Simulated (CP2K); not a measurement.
# Energy of InAs along an even scaling of the cell

System: InAs (Fm-3m, 2 atoms in the cell).
Method: Kohn-Sham DFT of a periodic cell, PBEsol, GTH-PBE with UZH-TZVP basis, no spin polarisation (CP2K 2026.2).

The 6 runs differ only in the geometry, by an even scaling of the cell at fixed fractional positions. The structure derives from a Materials Project entry.

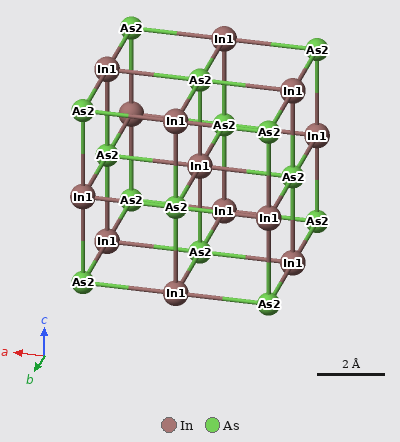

Figure 1. The structure of run 4 (ball-and-stick view of the cell 4 times as large as that of the calculation, set on its symmetry axes, seen at an oblique angle; atoms are numbered from 1 in the order of the input). An atom can appear more than once, as a periodic image.

## Input of run 4
```
&GLOBAL
  PROJECT inas_eos
  RUN_TYPE ENERGY_FORCE
  PRINT_LEVEL LOW
&END GLOBAL
&FORCE_EVAL
  METHOD QS
  STRESS_TENSOR ANALYTICAL
  &DFT
    BASIS_SET_FILE_NAME BASIS_MOLOPT_UZH
    POTENTIAL_FILE_NAME POTENTIAL_UZH
    WFN_RESTART_FILE_NAME previous-RESTART.kp
    &MGRID
      CUTOFF 450
      REL_CUTOFF 60
      NGRIDS 5
    &END MGRID
    &QS
      METHOD GPW
      EPS_DEFAULT 1.0E-9
    &END QS
    &KPOINTS
      SCHEME MONKHORST-PACK 8 8 8
      GAMMA_CENTERED T
      SYMMETRY T
      SYMMETRY_BACKEND SPGLIB
    &END KPOINTS
    &SCF
      SCF_GUESS RESTART
      EPS_SCF 1.0E-6
      MAX_SCF 100
      ADDED_MOS 10
      CHOLESKY OFF
      EPS_EIGVAL 1.0E-7
      &DIAGONALIZATION ON
        ALGORITHM STANDARD
      &END DIAGONALIZATION
      &MIXING ON
        METHOD BROYDEN_MIXING
        ALPHA 0.4
        BETA 1.5
        NBUFFER 8
      &END MIXING
      &SMEAR ON
        METHOD FERMI_DIRAC
        ELECTRONIC_TEMPERATURE 116.05
      &END SMEAR
    &END SCF
    &XC
      &XC_FUNCTIONAL
        &GGA_X_PBE_SOL
        &END GGA_X_PBE_SOL
        &GGA_C_PBE_SOL
        &END GGA_C_PBE_SOL
      &END XC_FUNCTIONAL
    &END XC
    &PRINT
      &KPOINTS ON
      &END KPOINTS
      &MULLIKEN ON
      &END MULLIKEN
      &MO ON
        ENERGIES T
        OCCUPATION_NUMBERS T
        &EACH
          QS_SCF 0
        &END EACH
        ADD_LAST NUMERIC
      &END MO
    &END PRINT
  &END DFT
  &SUBSYS
    &CELL
      A 4.0960709553 0.0000000000 0.0000000000
      B 2.0480354776 3.5473015030 0.0000000000
      C 2.0480354776 1.1824338343 3.3444279303
      PERIODIC XYZ
    &END CELL
    &COORD
      SCALED
      In  0.5000000000 0.5000000000 0.5000000000
      As  0.0000000000 0.0000000000 0.0000000000
    &END COORD
    &KIND In
      BASIS_SET TZVP-MOLOPT-PBE-GTH-q13
      POTENTIAL GTH-PBE-q13
    &END KIND
    &KIND As
      BASIS_SET TZVP-MOLOPT-PBE-GTH-q5
      POTENTIAL GTH-PBE-q5
    &END KIND
    &PRINT
      &ATOMIC_COORDINATES ON
      &END ATOMIC_COORDINATES
      &CELL ON
      &END CELL
      &SYMMETRY ON
      &END SYMMETRY
    &END PRINT
  &END SUBSYS
  &PRINT
    &FORCES ON
    &END FORCES
    &STRESS_TENSOR ON
    &END STRESS_TENSOR
  &END PRINT
&END FORCE_EVAL
```

Command:
```bash
OMP_NUM_THREADS=1 cp2k.psmp -i inas_eos.inp -o inas_eos.out
```

Run 2 differs from it as follows:
```diff
-      A 4.0960709553 0.0000000000 0.0000000000
-      B 2.0480354776 3.5473015030 0.0000000000
-      C 2.0480354776 1.1824338343 3.3444279303
+      A 4.0141274586 0.0000000000 0.0000000000
+      B 2.0070637293 3.4763363531 0.0000000000
+      C 2.0070637293 1.1587787843 3.2775213454
```

## Results, with one run withheld

```csv
run,volume per atom (Å³),"free energy per atom, from the lowest run given (meV)",pressure (GPa)
1,22.392,3.74,2.22
2,22.868,?,?
3,23.344,0.00,−0.84
4,24.297,12.44,−3.24
5,24.774,23.60,−4.24
6,25.250,37.56,−5.13
```

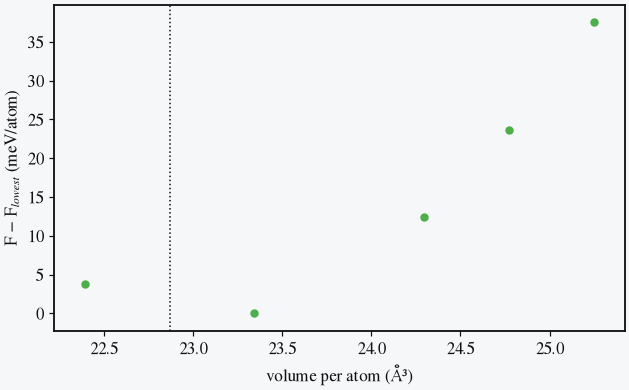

Figure 2. Free energy per atom of the runs given; the dotted line marks run 2.

What should run 2 give?

A cubic polynomial in V^(−2/3) (the Birch–Murnaghan form), fitted to the 5 runs given, misses them by at most 0.01 meV per atom. With x = V^(−2/3) − 0.12027 Å⁻², it reads F = 6.6605 − 4658.3 x + 7.2343e+05 x² + 2.6304e+06 x³ (meV per atom). At run 2 it gives −0.40 meV per atom, and the run itself gives −0.40. The slope of the fit gives a pressure −dF/dV of 0.60 GPa there, and the run prints 0.60 GPa. The fit has its minimum at 23.059 Å³ per atom, where V d²F/dV² gives 70.4 GPa: the bulk modulus at this level, since symmetry fixes the shape and the positions.

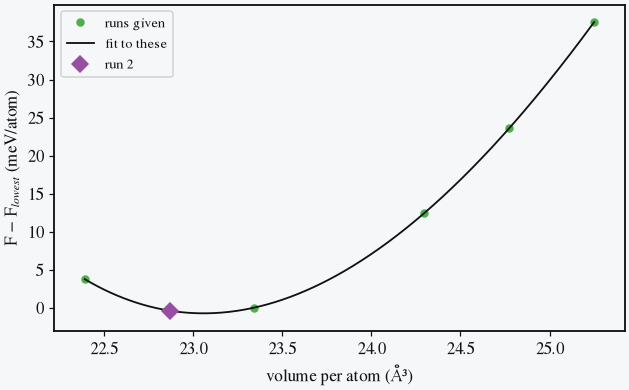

Figure 3. The fit and the withheld run.

## Some lines of the output (run 2)
```
[...]
  Total energy:                                               -62.52968031672478
  Total energy (extrapolated to T->0):                        -62.52967532519150
 MO| E(Fermi):            0.231946 a.u.          6.311565 eV
 MO| Band gap:            0.091681 a.u.          2.494772 eV
 MO| Band gap:            0.056469 a.u.          1.536595 eV
 MO| Band gap:            0.006435 a.u.          0.175110 eV
 MO| Band gap:            0.035646 a.u.          0.969965 eV
 MO| Band gap:            0.056828 a.u.          1.546375 eV
 MO| Band gap:            0.066953 a.u.          1.821880 eV
 MO| Band gap:            0.078782 a.u.          2.143755 eV
 MO| Band gap:            0.106220 a.u.          2.890389 eV
 MO| Band gap:            0.146818 a.u.          3.995119 eV
 MO| Band gap:            0.157382 a.u.          4.282581 eV
 MO| Band gap:            0.111511 a.u.          3.034371 eV
```

Timing: 6 timed runs behind this (PBEsol single point; inputs of 2 atoms) needed 41 to 45 s of wall time each (median 43 s), on one thread of Intel Xeon 6975P-C (Granite Rapids). The hosts were shared with other jobs.
